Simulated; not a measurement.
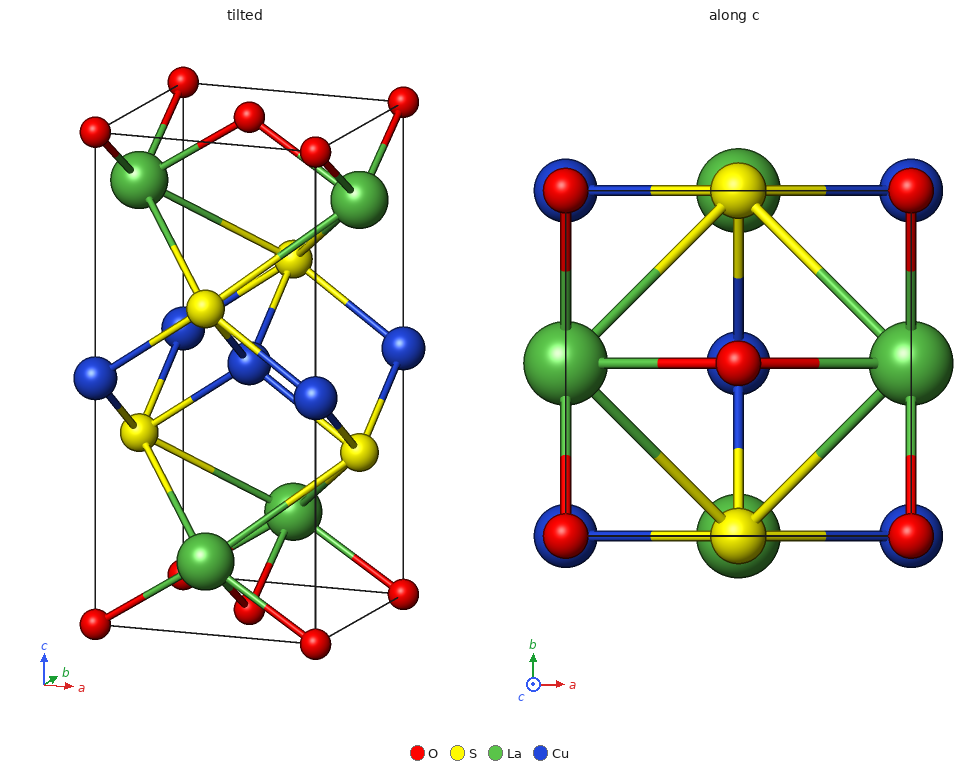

This ball-and-stick model is shown slightly off an axis and along the c axis. The conventional unit cell is drawn as a box. Cell: a = 4.00 Å, b = 4.00 Å, c = 8.52 Å, α = 90.00°, β = 90.00°, γ = 90.00°.

What is drawn is a structure as deposited in the Crystallography Open Database, scaled to 100.1 % of the listed volume; it hasn't been relaxed. An electronic-structure calculation with the program was run on it.

Summary of the structure:

It has the composition LaCuSO. It is primitive tetragonal, space group P4/nmm (No. 129). It has 8 atoms to the cell (2 La, 2 Cu, 2 S, 2 O). The coordination shell of O holds four La in a distorted tetrahedral arrangement at about 2.4 Å. Each S atom is coordinated by four La and four Cu (about 3.3 Å to La, 2.4 Å to Cu). The La atoms are each bonded to four O and four S (about 2.4 Å to O, 3.3 Å to S). Cu is coordinated by four S in a tetrahedral arrangement at about 2.4 Å. Some metal-metal contacts may not be counted. The bonds build a three-dimensional framework.

Electronic-structure method: DFT, PAW plane waves, PBEsol. Parameters: a basis cut at 420 eV, a 7×7×3 grid in reciprocal space, Fermi-Dirac smearing of 0.012 eV, no spin polarisation.

What is the band gap, if any?

A semiconductor at this level, with a gap of 1.61 eV on the k-mesh.

What does a Bader analysis give?

La +1.96 e; Cu +0.36 e; S -1.03 e; O -1.28 e.

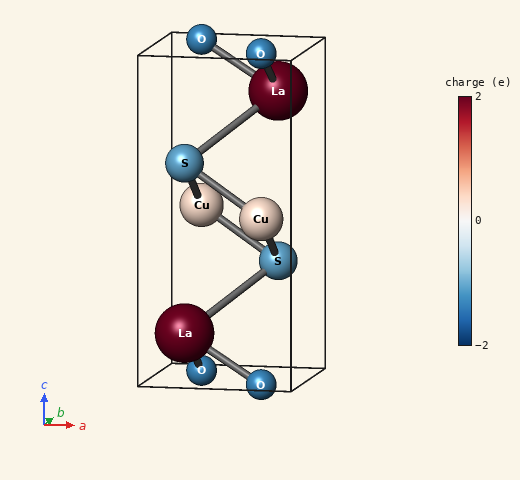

The atoms coloured by those charges. The run's cell of 8 atoms is drawn, so axes and origin can differ from the first picture.

Is this the optimised geometry for these settings?

No. The largest force is 0.28 eV/Å, on S. The pressure is -4.5 GPa, so the cell would contract.

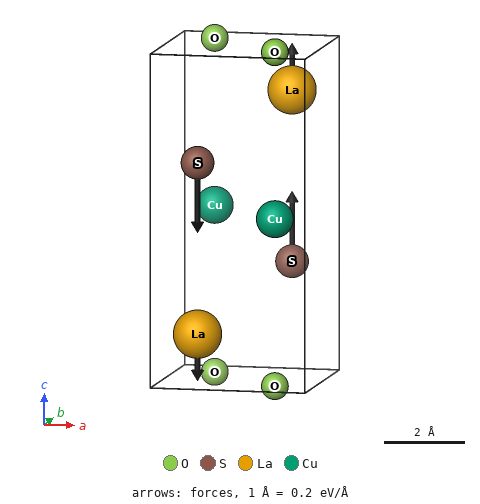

The forces as arrows. The run's cell of 8 atoms is drawn, so axes and origin can differ from the first picture.

Timing: the run behind this (8 atoms in its input) took 2.1 min (wall time) on one thread (processor not recorded). The program was a development build.
